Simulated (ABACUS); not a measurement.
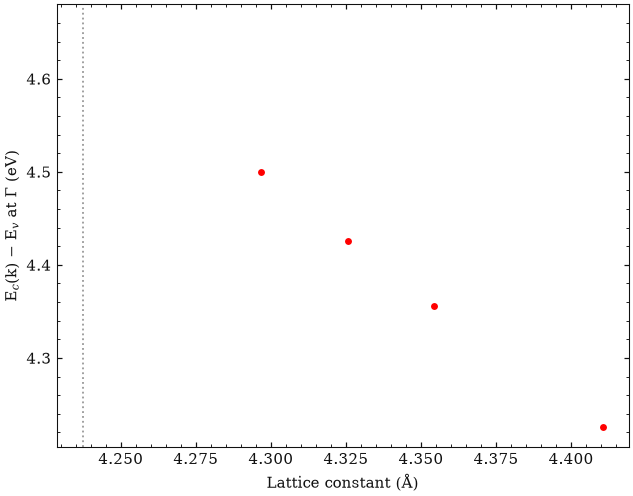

Lowest conduction level at Γ, counted from the valence-band top at Γ. One run is left out (dotted line).

System: CsCl-type CsBr, space group Pm-3m, 2 atoms in the cell. The cell is scaled uniformly. Method: PBE, PseudoDojo NC SR 0.5 PBE standard, no spin polarisation, no spin-orbit coupling, 5×5×5 k mesh, 680 eV cutoff, Fermi-Dirac smearing of 0.05 eV (ABACUS).

```csv
cell,Γ (eV),pressure (GPa)
a = 4.297 Å,4.50,0.9
a = 4.326 Å,4.43,0.6
a = 4.354 Å,4.36,0.3
a = 4.410 Å,4.23,−0.2
```

**What does the missing run, at a = 4.237 Å, give?**

A fit through the other points against the logarithm of the volume gives 4.64 eV at Γ (a straight line). The run itself gives 4.66 eV, within 0.02 eV of the estimate.

**What is the deformation potential dE/d ln V?**

A straight line against ln V has a slope of −3.6 eV at Γ.

Spin-orbit coupling is left out, which matters for Cs and Br. LDA, GGA and most meta-GGA functionals understate gaps.

Wall times with 2 atoms in the input: PBE equation of state (4 runs), 2.2 to 3 s each; PBE band structure, 2.6 s. They ran on 4 MPI ranks of Intel Xeon Platinum 8488C (Sapphire Rapids). The times give a sense of scale, and aren't a controlled comparison. The hosts were shared with other jobs.
